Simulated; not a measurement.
The structure in question:

```yaml
crystal:
  lattice:
    - [3.31086, 0.00000, 0.00000]
    - [-1.65543, 2.86729, 0.00000]
    - [0.00000, 0.00000, 15.59453]
  atoms:
    - { symbol: W, position: [0.33333, 0.66667, 0.50000] }
    - { symbol: S, position: [0.66667, 0.33333, 0.40800] }
    - { symbol: S, position: [0.66667, 0.33333, 0.59200] }
```

### Give a crystallographic description of this input.

The material is WS₂. Counting shared atoms by their share gives 1 W, 2 S, or 3 atoms. The coordination shell of W holds six S in a distorted trigonal prismatic arrangement at 2.39 Å. About every S there are three W in a trigonal pyramidal arrangement at 2.39 Å. Some metal-metal contacts may not be counted. The contacts within bonding distance build WS2 layers parallel to (001).

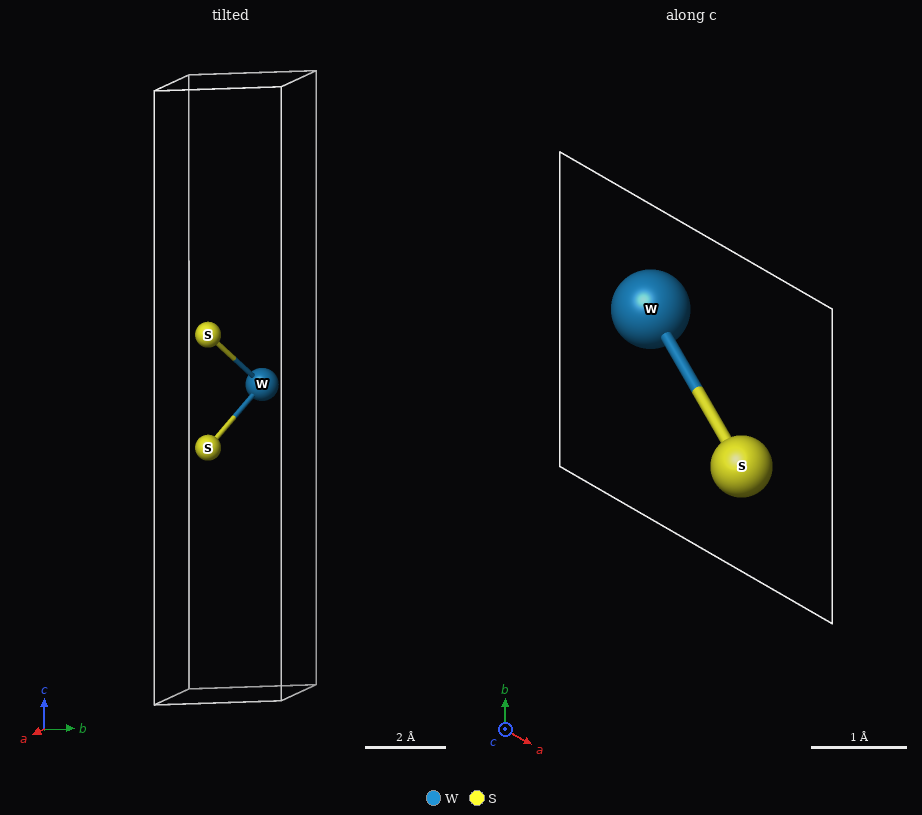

An orthographic ball-and-stick view of the structure, slightly off an axis and along the c axis. Thin lines show the simulation cell, with boundary atoms drawn in all their periodic places.

The cell started as a structure listed in the Materials Project. The cell was then strained or its atoms displaced on purpose. A calculation with the program used it as input.

At this level of theory the cell isn't at rest (forces up to 1.4 eV/Å), so its distances can differ from those at equilibrium, the more so the softer the solid.

Timing: the LDA single point behind this (3 atoms in its input) took 11 s of wall time on one thread of Intel Xeon at 2.7 GHz, with a peak memory of 0.4 GiB. Launch command: `dft run input.yaml --threads 1 --pin off --max-ram 2560MiB --backend cpu --events-out ev --progress --plain --runs-dir out`. The host was shared with other jobs. The program was a development build.
